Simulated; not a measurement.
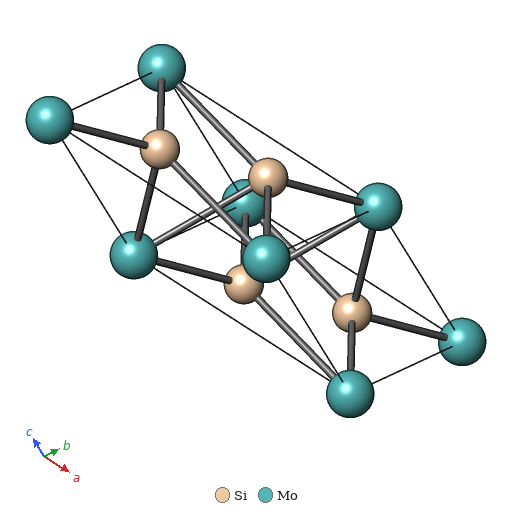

System: Si₂Mo, space group I4/mmm (No. 139). The picture shows the cell.

The given structure:
```xyz
3
Lattice="-1.5950 1.5950 3.9107 1.5950 -1.5950 3.9107 1.5950 1.5950 -3.9107" Properties=species:S:1:pos:R:3 pbc="T T T"
Si    0.0000    0.0000    2.6206
Si    0.0000    0.0000    5.2008
Mo    0.0000    0.0000    0.0000
```

Displacement pattern for amplitude 1 (x, y, z for each atom, in the order of the cell):
```json
{"atom": "Si1", "x": "-1.00", "y": "0.00", "z": "0.00"}
{"atom": "Si2", "x": "1.00", "y": "0.00", "z": "0.00"}
{"atom": "Mo3", "x": "0.00", "y": "0.00", "z": "0.00"}
```

How it was computed, with an electronic-structure code: a normal mode of the cell frozen into a crystal at growing amplitude, by plane-wave density functional theory with PAW datasets, free energies less that of the undisturbed cell, pressure positive in compression; scalar-relativistic. Level: PBEsol, no spin polarisation.

| setting | value |
| --- | --- |
| wave cutoff | 420 eV |
| k mesh | 20×20×20 |
| occupations | Gaussian |
| smearing width | 0.15 eV |
| k shift | (0, 0, 0) (mesh steps) |
| start | relaxed |

The points at mode amplitude −0.15, −0.05, 0.1 and 0.2 follow from computed ones by symmetry.

What does the calculation give for the energy change, force along the mode and pressure against mode amplitude? The mode amplitude takes the values −0.200, −0.150, −0.100, −0.050, 0.000, 0.025, 0.050, 0.075, 0.100, 0.125, 0.150, 0.175, 0.200 Å.

The energy rises on both sides of the starting structure, which is therefore a minimum along this path. The energy change is 459.8 meV/cell at mode amplitude −0.200 Å and 459.8 meV/cell at 0.200 Å; the lowest computed point is at mode amplitude 0.000 Å (0.0 meV/cell), in a single well. The force along the mode falls from 4.60 eV/Å at mode amplitude −0.200 Å to −4.60 eV/Å at 0.200 Å, and changes sign near 0.000 Å. The pressure goes from 5.364 GPa at mode amplitude −0.200 Å to 5.364 GPa at 0.200 Å, not monotonically, with a low of −0.006 GPa at 0.000 Å. The harmonic force constant k (E = k x²/2 near the start) is 22.9 eV/Å².

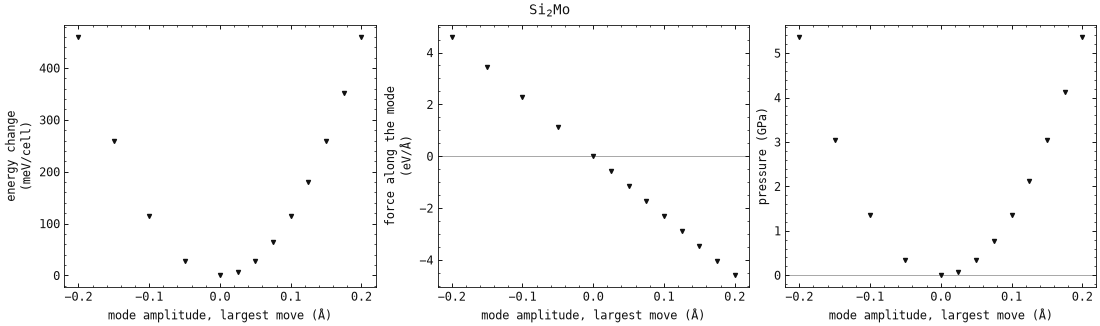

Run times: 9 of the runs behind this (PBEsol single point; inputs of 3 atoms) took 22 to 43 s of wall time each (median 26 s), on 1 to 2 threads of Arm Neoverse V2 or Intel Xeon Platinum 8488C (Sapphire Rapids). Launch command of the longest: `dft run input.yaml --threads 2 --pin off --max-ram 5120MiB --backend cpu --events-out ev --progress --plain --runs-dir out`. The hosts were shared, so the times are rough. The program was a development build.
